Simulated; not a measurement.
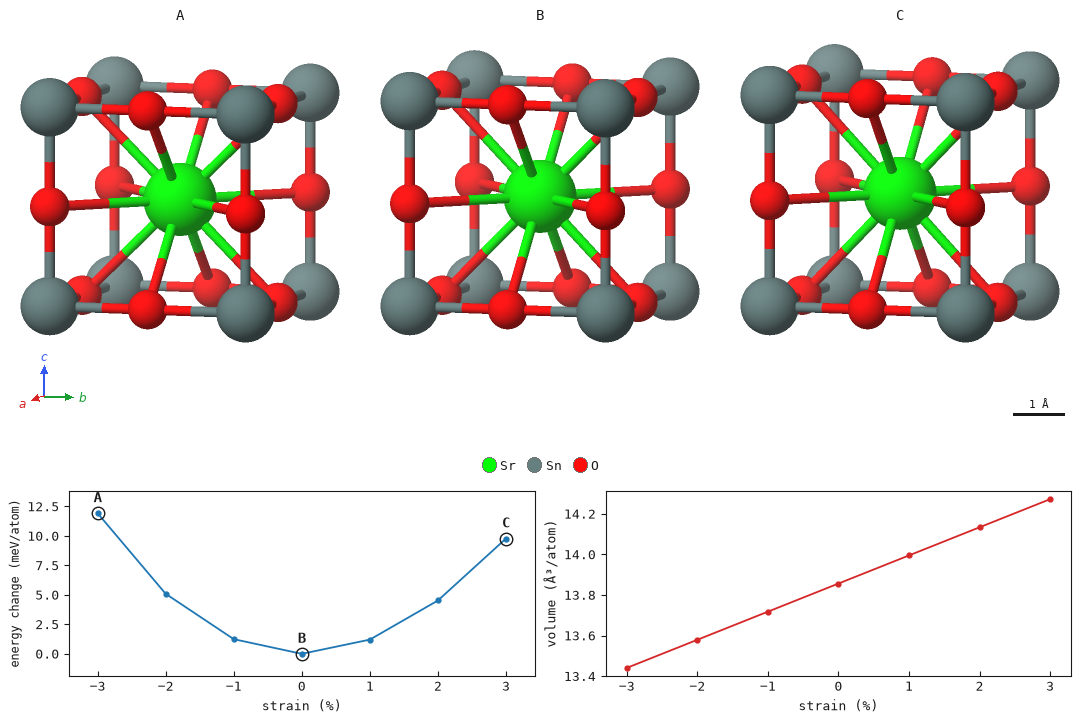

Members of a series of calculations on crystalline SrSnO₃ (set up in Pm-3m), marked on the first curve. Style: ball-and-stick. Shown: the cell of the calculation, slightly off an axis.

Level of theory: DFT PBE, scalar-relativistic, plane waves, PAW. Settings: plane-wave cutoff 420 eV; k-point mesh 8 × 8 × 8; occupations gaussian; smearing width 0.02 eV; no spin polarisation.

> Describe the series.

Strain along c alone, the other axes held, atoms relaxed. A (strain −3.0 %): energy change 11.9 meV/atom, volume 13.44 Å³ per atom. B (strain 0.0 %): energy change 0.0 meV/atom, volume 13.86 Å³ per atom. C (strain 3.0 %): energy change 9.8 meV/atom, volume 14.27 Å³ per atom. The rest compares A with C. The drawn cell changes as follows: a = b unchanged at 4.107 Å, c 3.984 → 4.230 Å (+6.2 %); the volume changes by +6.2 %. Some distances before and after: O–Sn 1.992 → 2.115 Å, O–Sr 2.861 → 2.948 Å.

Timing: 7 of the runs behind this (PBE single point; inputs of 5 atoms) needed 2.9 to 6.2 s of wall time each (median 5.7 s), on one thread of Intel Xeon Platinum 8488C (Sapphire Rapids). The hosts were shared with other jobs. The program was a development build.
